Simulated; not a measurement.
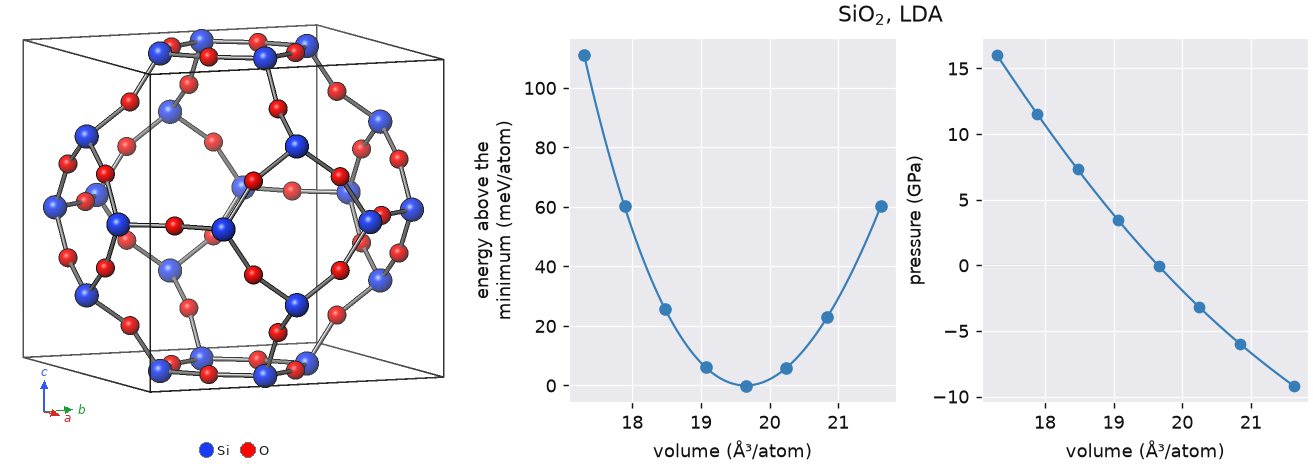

Method: third-order Birch-Murnaghan fit to density functional energies at scaled volumes of the given relaxed cell, shape and atoms relaxed at each volume (as far as symmetry leaves them free); energies count from the fitted minimum; plane waves with PAW datasets, Γ-centred k mesh. Level: LDA, no spin polarisation.

```json
{"setting": "wave cutoff", "value": "420 eV"}
{"setting": "k mesh", "value": "4×4×4"}
{"setting": "occupations", "value": "Gaussian"}
{"setting": "smearing width", "value": "0.02 eV"}
```

Cell as given: a = 7.717 Å, b = 7.717 Å, c = 7.717 Å, α = 109.47°, β = 109.47°, γ = 109.47°; 18 atoms.

**Figure.** Energy above the minimum and pressure against volume for SiO₂, space group Im-3m (No. 229). The conventional cell is drawn beside the plot.

A third-order Birch–Murnaghan fit gives V0 = 19.65 Å³/atom, B0 = 110 GPa. The energy above the minimum is 111.1 meV/atom at volume 17.298 Å³/atom and 60.3 meV/atom at 21.622 Å³/atom; the lowest computed point is at volume 19.657 Å³/atom (−0.1 meV/atom), and no other minimum shows. The pressure falls from 16.05 GPa at volume 17.298 Å³/atom to −9.18 GPa at 21.622 Å³/atom, and changes sign near 19.65 Å³/atom.

Wall-clock times with 18 atoms in the input, where recorded: LDA relaxation (7 runs), 9.5 to 12 s each; LDA cell relaxation, 14 s. They ran on 4 threads of virtual AMD Turin (Zen 5). This isn't a like-for-like benchmark. The hosts were shared, and the program was a development build.
